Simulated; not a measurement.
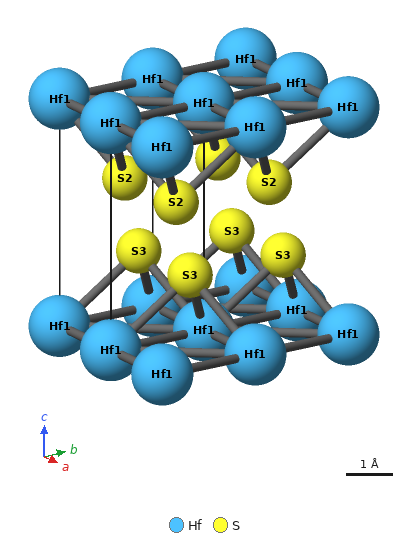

**Figure 1.** The starting structure (ball-and-stick view of the cell of the calculation, repeated 2 × 2 × 1, seen slightly off an axis; atoms are numbered from 1 in the order of the input).

**Run report: HfS$_{2}$, geometry relaxation**

- system: HfS$_{2}$ (3 atoms in the cell)
- method: DFT PBEsol, scalar-relativistic, plane waves, PAW, no spin polarisation

The structure derives from a Materials Project entry. It belongs to a series of runs on one base structure; here: relaxed again at 40 GPa on a finer mesh. Figures and captions count atoms from 1; the log counts them from 0 in places.

### The program's output
```
Engine: dft, x86_64-unknown-linux-gnu
Pseudopotentials: kind: paw
Pseudopotential: Hf, paw, valence charge 26, recommended cutoff 420 eV (normal), Hf.paw
Pseudopotential: S, paw, valence charge 6, recommended cutoff 420 eV (normal), S.paw
Functional definition: PBEsol
  exchange = pbesol_x
  correlation = pbesol_c
Crystal: 3 atoms, lattice volume = 44.009 Å³
Basis set: ecut = 420 eV, 857 PW (Γ), exchange–correlation on 48×48×72 points (8 copies of the dense FFT grid, shifted against one another)
Bands: 23, of which v1, the nominal top of the filled ones, is band 19 counted from 1 (18 counted from 0)
Symmetry: 12 space group operations
Space group: P-3m1 (ITA 164), of the structure as read, at distance tolerance 3.5e-5 Å
k-points: 266 of 2592
Non-local potential: Hf, projectors of the file, l = 0: 3, l = 1: 2, l = 2: 2, l = 3: 3
Non-local potential: S, projectors of the file, l = 0: 2, l = 1: 2, l = 2: 2
PAW form: soft (Blöchl's): semilocal exchange-correlation on the pseudo side does not see the compensation charge
PAW frozen core: Hf, regenerated for the run's functional, and the local potential with it (the file was generated under x = pbe(κ = 0.804, μ = 0.2195149727645171), c = pbe(β = 0.06672455060314922))
PAW frozen core: S, regenerated for the run's functional, and the local potential with it (the file was generated under x = pbe(κ = 0.804, μ = 0.2195149727645171), c = pbe(β = 0.06672455060314922))
PAW one-centre angular grid: Hf, 590 points (default); XC on 64 Gauss nodes
PAW one-centre angular grid: S, 110 points (default); XC on 64 Gauss nodes
Initial density: superposition of atomic densities (neutral atoms: chi_scale 0, normalization atom), corrected by the library's trained network
Initial wavefunctions: pseudopotential atomic-orbital guess
Functional: x = pbesol(κ = 0.804, μ = 0.12345679012345678), c = pbesol(β = 0.046)
SCF iter   1: F=—  HF=-17370.831429 eV  |F-HF|=—  |Δ(HF+E_count)|=         —  Δρ=7.16e-3  dr2=2.27e-2  ethr=1.77e-3  ⟨swp⟩=5.0  Hψ=25833  notcnv=0
preconditioner: auto → Kerker (q_TF=auto, 2.662 Å⁻¹)  [metal: Δε(μ)=0.008 eV  Ē_g=15.825 eV  σ=0.150 eV  W_gap=0.01  n_scr=22 (ndim 8)  ℏωp=33.6 eV  f_vac=0.000  D(μ)=0.67/eV (n_scr^D=2)]
SCF iter   2: F=—  HF=-17370.825371 eV  |F-HF|=—  |Δ(HF+E_count)|=   6.06e-3  Δρ=3.72e-3  dr2=5.52e-3  ethr=5.97e-5  ⟨swp⟩=1.8  Hψ=8810  notcnv=0
SCF iter   3: F=—  HF=-17370.824357 eV  |F-HF|=—  |Δ(HF+E_count)|=   1.01e-3  Δρ=8.14e-4  dr2=4.95e-4  ethr=1.45e-5  ⟨swp⟩=2.0  Hψ=10112  notcnv=0
SCF iter   4: F=—  HF=-17370.824215 eV  |F-HF|=—  |Δ(HF+E_count)|=   1.42e-4  Δρ=4.31e-4  dr2=1.41e-4  ethr=1.30e-6  ⟨swp⟩=2.1  Hψ=10355  notcnv=0
SCF iter   5: F=—  HF=-17370.824176 eV  |F-HF|=—  |Δ(HF+E_count)|=   3.84e-5  Δρ=1.49e-4  dr2=2.38e-5  ethr=3.72e-7  ⟨swp⟩=2.1  Hψ=9655  notcnv=0
SCF iter   6: F=—  HF=-17370.824186 eV  |F-HF|=—  |Δ(HF+E_count)|=   1.00e-5  Δρ=4.29e-5  dr2=1.94e-6  ethr=6.25e-8  ⟨swp⟩=2.9  Hψ=11183  notcnv=0
SCF iter   7: F=-17370.824186 eV  HF=-17370.824186 eV  |F-HF|=6.25e-8  |Δ(HF+E_count)|=   1.04e-7  Δρ=1.02e-5  dr2=8.23e-8  ethr=2.63e-10  ⟨swp⟩=3.7  Hψ=26007  notcnv=0
SCF 1 converged in 7 iterations: F = -17370.824186 eV  dr2 = 8.23e-8
  greatest PAW one-centre occupation: 0.998 electrons in one spin orbital (limit 2), on the Hf atom at site 0 (counted from 0), in its partial waves of l = 0
relax step   1: F+E_penalty+E_count = -17370.82418632 eV  Δ(F+E_penalty+E_count) = +0.000e0 eV  max|allowed force component| = 1.160e-1 eV/Å  Δτ_max = 0.0000 Å  P = +39.458 GPa  Ω = 44.009 Å³  (7 SCF iters, dr2 threshold 1.00e-7 eV, accepted)
Crystal: 3 atoms, lattice volume = 43.589 Å³
Basis set: ecut = 420 eV, 845 PW (Γ), exchange–correlation on 48×48×72 points (8 copies of the dense FFT grid, shifted against one another)
Initial density: handed on by an earlier stage of this run
Initial wavefunctions: those handed on with the density
iter 1 solved again at ethr=3.89e-5 eV; its pass at ethr=3.10e-3 eV (dr2=1.48e-2 eV) is discarded
SCF iter   1: F=—  HF=-17370.724119 eV  |F-HF|=—  |Δ(HF+E_count)|=         —  Δρ=3.05e-3  dr2=1.54e-2  ethr=3.89e-5  ⟨swp⟩=1.1  Hψ=34208  notcnv=0
preconditioner: auto → Kerker (q_TF=auto, 2.667 Å⁻¹)  [metal: Δε(μ)=0.022 eV  Ē_g=15.882 eV  σ=0.150 eV  W_gap=0.04  n_scr=22 (ndim 8)  ℏωp=33.7 eV  f_vac=0.000  D(μ)=0.71/eV (n_scr^D=2)]
SCF iter   2: F=—  HF=-17370.722002 eV  |F-HF|=—  |Δ(HF+E_count)|=   2.12e-3  Δρ=1.35e-3  dr2=3.46e-3  ethr=3.89e-5  ⟨swp⟩=1.7  Hψ=6358  notcnv=0
SCF iter   3: F=—  HF=-17370.721364 eV  |F-HF|=—  |Δ(HF+E_count)|=   6.38e-4  Δρ=4.69e-4  dr2=3.59e-4  ethr=9.10e-6  ⟨swp⟩=2.0  Hψ=9352  notcnv=0
SCF iter   4: F=—  HF=-17370.721263 eV  |F-HF|=—  |Δ(HF+E_count)|=   1.01e-4  Δρ=3.04e-4  dr2=7.68e-5  ethr=9.45e-7  ⟨swp⟩=2.0  Hψ=9684  notcnv=0
SCF iter   5: F=—  HF=-17370.721260 eV  |F-HF|=—  |Δ(HF+E_count)|=   2.29e-6  Δρ=1.21e-4  dr2=6.31e-6  ethr=2.02e-7  ⟨swp⟩=2.1  Hψ=10038  notcnv=0
SCF iter   6: F=—  HF=-17370.721259 eV  |F-HF|=—  |Δ(HF+E_count)|=   8.12e-7  Δρ=3.86e-5  dr2=1.18e-6  ethr=1.66e-8  ⟨swp⟩=2.0  Hψ=10564  notcnv=0
SCF iter   7: F=-17370.721259 eV  HF=-17370.721259 eV  |F-HF|=1.01e-7  |Δ(HF+E_count)|=   8.74e-8  Δρ=1.54e-5  dr2=1.71e-7  ethr=7.89e-10  ⟨swp⟩=5.7  Hψ=26995  notcnv=0
SCF 2 converged in 7 iterations: F = -17370.721259 eV  dr2 = 1.71e-7
relax step   2: F+E_penalty+E_count = -17370.72125923 eV  Δ(F+E_penalty+E_count) = +1.029e-1 eV  max|allowed force component| = 7.190e-2 eV/Å  Δτ_max = 0.0079 Å  P = +40.442 GPa  Ω = 43.589 Å³  energy of the carried Pulay correction = +1.297e-4 eV  (7 SCF iters, dr2 threshold 3.00e-7 eV, accepted)
Crystal: 3 atoms, lattice volume = 43.641 Å³
iter 1 solved again at ethr=1.26e-6 eV; its pass at ethr=3.10e-3 eV (dr2=4.78e-4 eV) is discarded
SCF iter   1: F=—  HF=-17370.734970 eV  |F-HF|=—  |Δ(HF+E_count)|=         —  Δρ=7.09e-4  dr2=4.27e-4  ethr=1.26e-6  ⟨swp⟩=2.4  Hψ=34118  notcnv=0
preconditioner: auto → Kerker (q_TF=auto, 2.666 Å⁻¹)  [metal: Δε(μ)=0.011 eV  Ē_g=15.865 eV  σ=0.150 eV  W_gap=0.02  n_scr=22 (ndim 8)  ℏωp=33.7 eV  f_vac=0.000  D(μ)=0.69/eV (n_scr^D=2)]
SCF iter   2: F=—  HF=-17370.734907 eV  |F-HF|=—  |Δ(HF+E_count)|=   6.26e-5  Δρ=3.32e-4  dr2=8.23e-5  ethr=1.12e-6  ⟨swp⟩=1.7  Hψ=6380  notcnv=0
SCF iter   3: F=—  HF=-17370.734895 eV  |F-HF|=—  |Δ(HF+E_count)|=   1.27e-5  Δρ=9.11e-5  dr2=7.84e-6  ethr=2.17e-7  ⟨swp⟩=2.1  Hψ=9305  notcnv=0
SCF iter   4: F=—  HF=-17370.734892 eV  |F-HF|=—  |Δ(HF+E_count)|=   2.95e-6  Δρ=3.95e-5  dr2=1.15e-6  ethr=2.06e-8  ⟨swp⟩=2.0  Hψ=10105  notcnv=0
SCF iter   5: F=-17370.734891 eV  HF=-17370.734891 eV  |F-HF|=6.47e-8  |Δ(HF+E_count)|=   3.22e-7  Δρ=1.77e-5  dr2=1.31e-7  ethr=7.89e-10  ⟨swp⟩=5.9  Hψ=28425  notcnv=0
SCF 3 converged in 5 iterations: F = -17370.734891 eV  dr2 = 1.31e-7
relax step   3: F+E_penalty+E_count = -17370.73489123 eV  Δ(F+E_penalty+E_count) = -1.363e-2 eV  max|allowed force component| = 4.267e-2 eV/Å  Δτ_max = 0.0037 Å  P = +40.026 GPa  Ω = 43.641 Å³  energy of the carried Pulay correction = +1.136e-4 eV  (5 SCF iters, dr2 threshold 3.00e-7 eV, accepted)
Crystal: 3 atoms, lattice volume = 43.679 Å³
iter 1 solved again at ethr=2.19e-7 eV; its pass at ethr=3.10e-3 eV (dr2=8.33e-5 eV) is discarded
SCF iter   1: F=—  HF=-17370.744382 eV  |F-HF|=—  |Δ(HF+E_count)|=         —  Δρ=2.34e-4  dr2=7.87e-5  ethr=2.19e-7  ⟨swp⟩=2.2  Hψ=32599  notcnv=0
preconditioner: auto → Kerker (q_TF=auto, 2.666 Å⁻¹)  [metal: Δε(μ)=0.008 eV  Ē_g=15.863 eV  σ=0.150 eV  W_gap=0.01  n_scr=22 (ndim 8)  ℏωp=33.7 eV  f_vac=0.000  D(μ)=0.69/eV (n_scr^D=2)]
SCF iter   2: F=—  HF=-17370.744384 eV  |F-HF|=—  |Δ(HF+E_count)|=   1.40e-6  Δρ=1.32e-4  dr2=2.28e-5  ethr=2.07e-7  ⟨swp⟩=1.3  Hψ=6226  notcnv=0
SCF iter   3: F=—  HF=-17370.744380 eV  |F-HF|=—  |Δ(HF+E_count)|=   3.57e-6  Δρ=5.43e-5  dr2=3.65e-6  ethr=6.00e-8  ⟨swp⟩=2.0  Hψ=9427  notcnv=0
SCF iter   4: F=—  HF=-17370.744378 eV  |F-HF|=—  |Δ(HF+E_count)|=   2.02e-6  Δρ=3.03e-5  dr2=6.36e-7  ethr=9.62e-9  ⟨swp⟩=2.0  Hψ=9839  notcnv=0
SCF iter   5: F=-17370.744378 eV  HF=-17370.744378 eV  |F-HF|=6.55e-8  |Δ(HF+E_count)|=   5.60e-8  Δρ=1.22e-5  dr2=6.17e-8  ethr=3.62e-10  ⟨swp⟩=5.7  Hψ=27190  notcnv=0
SCF 4 converged in 5 iterations: F = -17370.744378 eV  dr2 = 6.17e-8
relax step   4: F+E_penalty+E_count = -17370.74437795 eV  Δ(F+E_penalty+E_count) = -9.487e-3 eV  max|allowed force component| = 2.960e-4 eV/Å  Δτ_max = 0.0022 Å  P = +39.994 GPa  Ω = 43.679 Å³  energy of the carried Pulay correction = +1.020e-4 eV  (5 SCF iters, dr2 threshold 1.38e-7 eV, accepted)
Initial wavefunctions: pseudopotential atomic-orbital guess (no wavefunctions were taken with the density)
iter 1 solved again at ethr=1.05e-7 eV; its pass at ethr=3.10e-3 eV (dr2=3.98e-5 eV) is discarded
SCF iter   1: F=—  HF=-17370.744268 eV  |F-HF|=—  |Δ(HF+E_count)|=         —  Δρ=1.57e-5  dr2=6.13e-8  ethr=1.05e-7  ⟨swp⟩=3.2  Hψ=43510  notcnv=0
preconditioner: auto → Kerker (q_TF=auto, 2.666 Å⁻¹)  [metal: Δε(μ)=0.008 eV  Ē_g=15.865 eV  σ=0.150 eV  W_gap=0.01  n_scr=22 (ndim 8)  ℏωp=33.7 eV  f_vac=0.000  D(μ)=0.69/eV (n_scr^D=2)]
SCF iter   2: F=—  HF=-17370.744281 eV  |F-HF|=—  |Δ(HF+E_count)|=   1.35e-5  Δρ=8.42e-6  dr2=2.41e-8  ethr=1.61e-10  ⟨swp⟩=3.0  Hψ=13135  notcnv=0
SCF iter   3: F=—  HF=-17370.744281 eV  |F-HF|=—  |Δ(HF+E_count)|=   6.31e-9  Δρ=5.71e-6  dr2=1.16e-8  ethr=6.35e-11  ⟨swp⟩=2.9  Hψ=12733  notcnv=0
SCF iter   4: F=—  HF=-17370.744281 eV  |F-HF|=—  |Δ(HF+E_count)|=   2.92e-9  Δρ=1.06e-6  dr2=1.14e-9  ethr=3.06e-11  ⟨swp⟩=2.0  Hψ=9478  notcnv=0
SCF iter   5: F=—  HF=-17370.744281 eV  |F-HF|=—  |Δ(HF+E_count)|=  2.18e-11  Δρ=2.65e-7  dr2=3.55e-11  ethr=2.99e-12  ⟨swp⟩=2.0  Hψ=7781  notcnv=0
SCF iter   6: F=-17370.744281 eV  HF=-17370.744281 eV  |F-HF|=3.64e-12  |Δ(HF+E_count)|=  1.46e-11  Δρ=8.33e-8  dr2=2.35e-12  ethr=1.00e-12  ⟨swp⟩=4.8  Hψ=31248  notcnv=0
SCF 5 converged in 6 iterations: F = -17370.744281 eV  dr2 = 2.35e-12
relax step   5: F+E_penalty+E_count = -17370.74428114 eV  Δ(F+E_penalty+E_count) = +9.681e-5 eV  max|allowed force component| = 2.539e-4 eV/Å  Δτ_max = 0.0000 Å  P = +39.993 GPa  Ω = 43.679 Å³  stress off target by 1.10e-2 GPa  SCF on the basis re-selected at this cell (its energy is not comparable with the rows above)  (6 SCF iters)
```

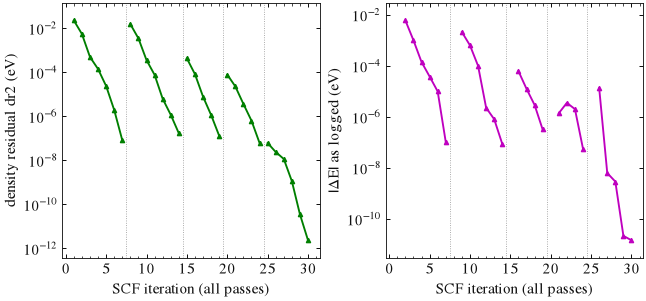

**Figure 2.** Convergence of the self-consistent field: density residual dr2 and size of the energy change against the SCF iteration. The dotted lines part the SCF passes of the relaxation: geometry steps, rejected trials and re-solves on a re-selected basis. The 5 passes take 5 to 7 iterations each, 30 in all.

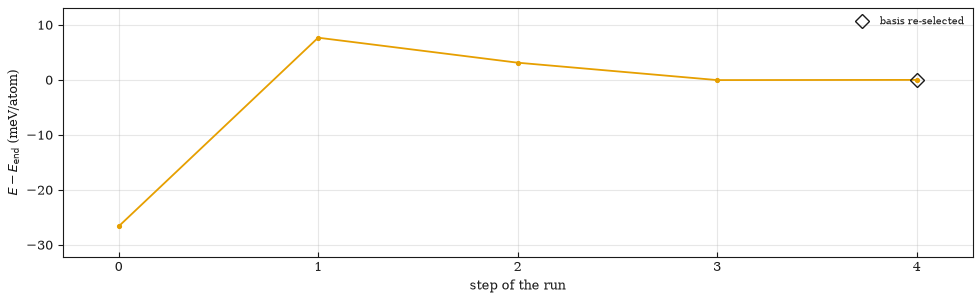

**Figure 3.** Progress of the relaxation, step by step (the first geometry is step 0 here and step 1 in the log).

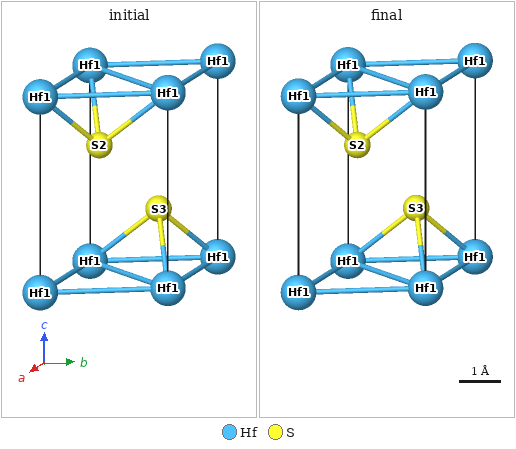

**Figure 4.** Before (left) and after (right) the relaxation, at one scale (ball-and-stick view of the cell of the calculation, seen slightly off an axis). The largest moves relative to the cell, 0.009 Å, are those of S2 and S3. Hf stays in place. Cell: a = b 3.182 → 3.166 Å (−0.5 %), c 5.018 → 5.033 Å (+0.3 %). Volume −0.8 %. Distances before and after: Hf1–Hf1 3.182 → 3.166 Å. The space group stays P-3m1 (No. 164). After 3 geometry steps the energy has risen by 26.6 meV per atom. With the target pressure of 40 GPa, the enthalpy E + pV changes by −0.9 meV per atom. The largest force component goes from 0.12 to 0.00025 eV/Å. Pressure: 39.46 GPa at the start and 39.99 GPa at the end. A last SCF at the same geometry on a re-selected plane-wave basis shifts the energy by +0.0 meV per atom. (Atoms are counted from 1 in the order of the input.)

```
basis re-selected at this cell: Δ(F+E_penalty+E_count) = +9.681e-5 eV, ΔP = -0.002 GPa vs the last step (what re-selecting the basis moved, of the pressure what is left beyond the Pulay correction that the steps carried, after the strain that the cell walked since its last selection, with what the two solves' SCF thresholds leave and, on support functions, any second-order correction that the steps lacked; it is no measure of the basis error at this ecutwfc). This SCF's stress stands 1.10e-2 GPa from its target on what of the cell is left free (relax.cell.stress_tol is 2.00e-2 GPa) and its largest allowed force component is 2.54e-4 eV/Å (relax.f_tol is 1.00e-3 eV/Å): within both
SCF converged after 6 iterations
Free energy (F): -17370.744281 eV
Harris-Foulkes:  -17370.744281 eV  (|F-HF|=3.64e-12)
Internal energy: -17370.692176 eV  (E = F + TS)
E sigma→0 (E₀):  -17370.718229 eV
Entropy (-TS):   -0.052105 eV (-17.368 meV/atom)
Fermi energy:    17.079628 eV
--- Per-component energies (eV) ---
  E_band       = 95.208450
  E_kinetic    = 658.800181
  E_local      = -6582.326645  (includes V_loc(G=0)·N_el)
  E_nonlocal   = -1178.504106
  E_hartree    = 3123.207048
  E_xc         = -498.648990
  E_vxc        = -452.203597  (∫ρ·V_xc dr)
  E_paw        = -7978.935179  (= ΣΔE_a)
  E_vpaw       = 1403.028543  (= ΣTr[D̂ρ^β])
  E_aug_tail   = 0.000002  (compensation charges beyond the density's cutoff)
  E_ewald      = -4915.659476
  E_core_change = 1.374990  (= ΣΔE_core)
  E_smearing   = -0.052105  (= −TS)
  E_closure    = -0.000000  (closes the sum)
  Σ components = -17370.744281   (vs F -17370.744281, Δ=0.00e0)
--- Forces (eV/Å), atoms counted from 1 ---
  atom   1  Hf     0.00000000     0.00000000     0.00000000
  atom   2  S      0.00000000    -0.00000000     0.00025394
  atom   3  S      0.00000000     0.00000000    -0.00025394
  max |Σ_I F_I| component: 1.85e-17 eV/Å
--- Stress (GPa, compression-positive) ---
       39.994506      -0.000000       0.000000
       -0.000000      39.994506      -0.000000
        0.000000      -0.000000      39.989000
  P = ⅓ Tr σ = 39.9927 GPa (399.927 kbar)
--- Band table (eV; the first three rows and the last of 266) ---
  k-point 0: bands = ["-44.0570", "-13.0940", "-12.6237", "-12.6237", "0.8929", "5.0413", "6.0079", "6.0101", "6.0101", "6.0688", "6.0688", "6.0842", "6.2089", "9.2589", "14.1471", "14.1471", "17.6200", "17.6200", "18.1634", "18.3420", "19.3074", "19.3074", "21.1733"]
  k-point 1: bands = ["-44.0570", "-13.0956", "-12.6236", "-12.6236", "0.9909", "4.7981", "6.0045", "6.0100", "6.0100", "6.0689", "6.0689", "6.0842", "6.1232", "9.6672", "14.1937", "14.1937", "17.1155", "17.4092", "17.4092", "19.0748", "19.2532", "19.2532", "21.5079"]
  k-point 2: bands = ["-44.0570", "-13.0996", "-12.6236", "-12.6236", "1.2734", "4.1779", "5.9859", "6.0096", "6.0096", "6.0437", "6.0692", "6.0692", "6.0842", "10.6222", "14.3205", "14.3205", "15.8214", "16.9651", "16.9651", "19.1247", "19.1247", "19.5005", "22.3185"]
  k-point 265: bands = ["-44.0030", "-13.1788", "-13.1788", "-12.8815", "4.2749", "4.2749", "5.9933", "6.0407", "6.0407", "6.0541", "6.0703", "6.1160", "6.1160", "11.2150", "11.2150", "12.0042", "12.8045", "14.6265", "14.6265", "19.6086", "19.6086", "21.2683", "25.7206"]
--- Relaxed structure (4 steps of the walk, 4 accepted, 1 SCFs on fresh bases) ---
  F+E_penalty+E_count = -17370.74428114 eV   max|allowed force component| = 2.539e-4 eV/Å   (the final SCF, on the basis selected at the relaxed cell)
  cell:  # Å, volume = 43.6785 Å³
    - [3.165638940138026, 2.777523825818613e-33, 2.666202128768392e-19]
    - [-1.582819470069013, 2.7415237413687765, -1.33310106438418e-19]
    - [4.204075094125828e-19, 4.562091106684041e-33, 5.032858945264901]
  atoms:
    - { symbol: Hf, position: [-3.1479760923781863e-35, -1.25265794691946e-35, 8.642670133961955e-20] }
    - { symbol: S, position: [0.6666666666666666, 0.33333333333333326, 0.6908941492775184] }
    - { symbol: S, position: [0.33333333333333326, 0.6666666666666665, 0.30910585072248153] }
```

### Trajectory as extended XYZ (Å, eV, eV/Å), 5 frames, from step=1 to step=5
```
3
Lattice="3.1823 0.0000 0.0000 -1.5912 2.7560 0.0000 0.0000 0.0000 5.0179" Properties=species:S:1:pos:R:3:forces:R:3 step=1 energy=-17370.82419 pressure_GPa=39.46
Hf    0.0000    0.0000    0.0000    0.0000   0.0000   0.0000
S     1.5912    0.9187    3.4763    0.0000   0.0000  -0.1160
S     0.0000    1.8373    1.5416    0.0000   0.0000   0.1160
3
Lattice="3.1577 0.0000 0.0000 -1.5788 2.7346 0.0000 0.0000 0.0000 5.0479" Properties=species:S:1:pos:R:3:forces:R:3 step=2 energy=-17370.72126 pressure_GPa=40.44
Hf    0.0000    0.0000    0.0000    0.0000   0.0000   0.0000
S     1.5788    0.9115    3.4891    0.0000   0.0000  -0.0719
S     0.0000    1.8231    1.5588    0.0000   0.0000   0.0719
3
Lattice="3.1658 0.0000 0.0000 -1.5829 2.7417 0.0000 0.0000 0.0000 5.0279" Properties=species:S:1:pos:R:3:forces:R:3 step=3 energy=-17370.73489 pressure_GPa=40.03
Hf    0.0000    0.0000    0.0000    0.0000   0.0000   0.0000
S     1.5829    0.9139    3.4716    0.0000   0.0000   0.0427
S     0.0000    1.8278    1.5563    0.0000   0.0000  -0.0427
3
Lattice="3.1656 0.0000 0.0000 -1.5828 2.7415 0.0000 0.0000 0.0000 5.0329" Properties=species:S:1:pos:R:3:forces:R:3 step=4 energy=-17370.74438 pressure_GPa=39.99
Hf    0.0000    0.0000    0.0000    0.0000   0.0000   0.0000
S     1.5828    0.9138    3.4772    0.0000   0.0000   0.0003
S     0.0000    1.8277    1.5557    0.0000   0.0000  -0.0003
3
Lattice="3.1656 0.0000 0.0000 -1.5828 2.7415 0.0000 0.0000 0.0000 5.0329" Properties=species:S:1:pos:R:3:forces:R:3 step=5 energy=-17370.74428 pressure_GPa=39.99
Hf    0.0000    0.0000    0.0000    0.0000   0.0000   0.0000
S     1.5828    0.9138    3.4772    0.0000   0.0000   0.0003
S     0.0000    1.8277    1.5557    0.0000   0.0000  -0.0003
```

The run was set up as follows.

### Input file
```yaml
crystal:
  lattice:
    - [3.182327948, 0.0, 0.0]
    - [-1.591163974, 2.7559768462, 0.0]
    - [0.0, 0.0, 5.0179037528]
  atoms:
    - { symbol: Hf, position: [0.0, 0.0, 0.0] }
    - { symbol: S, position: [0.6666666667, 0.3333333333, 0.6927749571] }
    - { symbol: S, position: [0.3333333333, 0.6666666667, 0.3072250429] }
basis:
  ecutwfc: 420
kpoints:
  mp_grid: { grid: [18, 18, 8] }
hamiltonian:
  xc: pbesol
scf:
  occupations: { method: fermi_dirac, width: 0.15 }
output:
  forces: true
  stress: true
  eigenvalues: true
relax:
  adjacent_minimum: "off"
  f_tol: 0.001
  max_steps: 60
  cell: { stress_tol: 0.02, p_target: 40.0 }
```

Launch command:
```bash
dft run input.yaml --threads 1 --pin off --max-ram 3072MiB --backend cpu --events-out ev --progress --plain --runs-dir out
```

### Summary

```tsv
quantity	value
outcome	converged
space group (tolerance 0.01 Å)	P-3m1 (164)
electrons treated	38
free energy	−17370.7443 eV
Fermi energy	17.080 eV
gap on the k-point mesh	none (metallic)
pressure	39.99 GPa
final volume	43.68 Å³
largest force (length of the vector) at the end	under 0.001 eV/Å
final cell	a = 3.166 Å, b = 3.166 Å, c = 5.033 Å, α = 90.00°, β = 90.00°, γ = 120.00°
hardware	1 thread of Intel Xeon @ 2.50GHz (Skylake/Cascade Lake), 64 GiB of memory available, shared host
wall time	73 s
peak memory	0.58 GiB
```

Results for this metal are sensitive to the k-point mesh. Spin–orbit coupling is left out, which matters for Hf. The cell was relaxed to the target pressure of the input; what is minimised is then the enthalpy E + pV.
